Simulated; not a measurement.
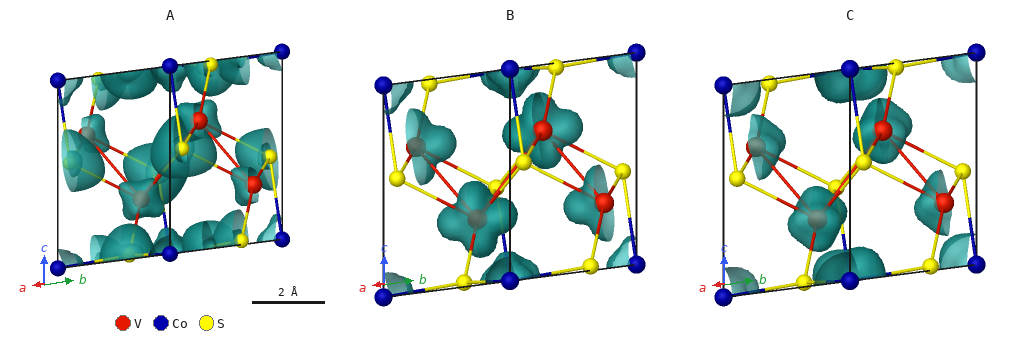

V2CoS4: densities of the states in three energy windows, as isosurfaces (each at a level of its own) in the conventional cell.

Space group C2/m; not relaxed (largest force 0.6 eV/Å); the calculation finds a residual pressure of about −12 GPa at this fixed cell; spin-polarised. The cell comes from a database of computed structures, not from a measurement.

Computed with DFT LDA, scalar-relativistic, plane waves, PAW.

In a PAW calculation such maps are meaningful between the atoms, not at the nuclei.

**The windows, about the Fermi level, are −4.9 to −2.4 eV, −1.2 to 0.0 eV and 0.0 to +1.2 eV. Which panel shows which?**

Panel A: −4.9 to −2.4 eV, the middle third of the occupied valence band, mainly S 3p (65 %), V 3d (20 %) and Co 3d (10 %).
Panel B: 0.0 to +1.2 eV, the empty states just over the Fermi level, mainly V 3d (60 %), Co 3d (20 %) and S 3p (15 %).
Panel C: −1.2 to 0.0 eV, the filled states just under the Fermi level, mainly Co 3d (50 %), V 3d (40 %) and S 3p (10 %).
The characters are Löwdin shares on a minimal set of atomic orbitals.

Cost of the run: 4.2 min on 2 threads of Arm Neoverse N1, on a shared host, peak memory 1.2 GiB.
